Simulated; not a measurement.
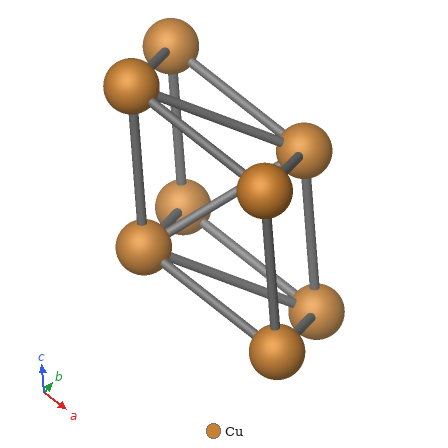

System: Cu, space group I4/mmm (No. 139). The picture shows the cell.

Starting cell:
```
CELL_PARAMETERS angstrom
-1.44279 1.44279 1.37608
1.44279 -1.44279 1.37608
1.44279 1.44279 -1.37608
ATOMIC_POSITIONS crystal
Cu 0.00000 0.00000 0.00000
```

Calculation: deformation of a crystal at fixed volume, lengths along the axis scaled against those across it, fractional coordinates fixed, by plane-wave density functional theory with PAW datasets, free energies less that of the undisturbed cell, pressure positive in compression; scalar-relativistic. Level: PBE, no spin polarisation.

- wave cutoff: 420 eV
- k mesh: 26×26×26
- occupations: Gaussian
- smearing width: 0.15 eV
- k shift: (0, 0, 0) (mesh steps)
- start: as given
- path: tetragonal
- axis direction: (0, 0, 1) (Cartesian unit vector)

Describe the result: the energy change and pressure against relative axial ratio. The relative axial ratio takes the values 0.80, 0.85, 0.92, 0.96, 1.00, 1.05, 1.10, 1.20.

The energy change falls from 74.77 meV/atom at relative axial ratio 0.80 to −8.59 meV/atom at 1.20. The pressure goes from 11.538 GPa at relative axial ratio 0.80 to 7.263 GPa at 1.20, not monotonically, with a low of 7.239 GPa at 1.05.

```json
{"axial ratio relative to the start": "0.80", "energy change (meV/atom)": "74.77", "pressure (GPa)": "11.538"}
{"axial ratio relative to the start": "0.85", "energy change (meV/atom)": "28.63", "pressure (GPa)": "9.318"}
{"axial ratio relative to the start": "0.92", "energy change (meV/atom)": "3.95", "pressure (GPa)": "7.773"}
{"axial ratio relative to the start": "0.96", "energy change (meV/atom)": "0.49", "pressure (GPa)": "7.447"}
{"axial ratio relative to the start": "1.00", "energy change (meV/atom)": "0.00", "pressure (GPa)": "7.296"}
{"axial ratio relative to the start": "1.05", "energy change (meV/atom)": "0.12", "pressure (GPa)": "7.239"}
{"axial ratio relative to the start": "1.10", "energy change (meV/atom)": "-0.78", "pressure (GPa)": "7.270"}
{"axial ratio relative to the start": "1.20", "energy change (meV/atom)": "-8.59", "pressure (GPa)": "7.263"}
```

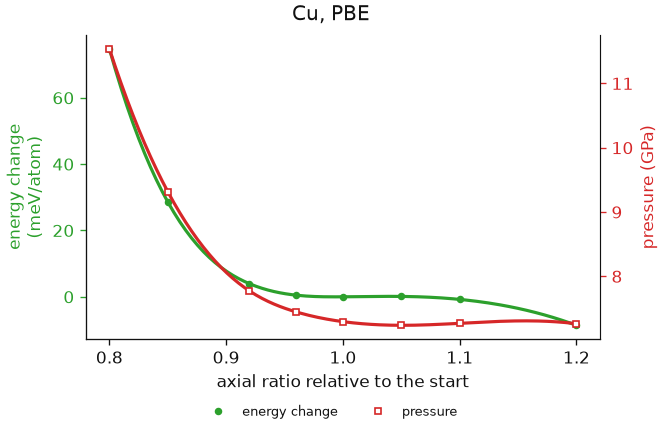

Note: reference crystal is not relaxed; the atomic fractions, and in a volume scan the shape, are frozen while scaling, which makes layered, chain and framework solids too stiff.

Timing: 8 of the runs behind this (PBE single point) took 14 to 15 s of wall time each (median 14 s), on one thread (processor not recorded). Launch command: `dft run input.yaml --threads 1 --pin off --max-ram 1228MiB --backend cpu --events-out ev --progress --plain --runs-dir out`. The program was a development build.
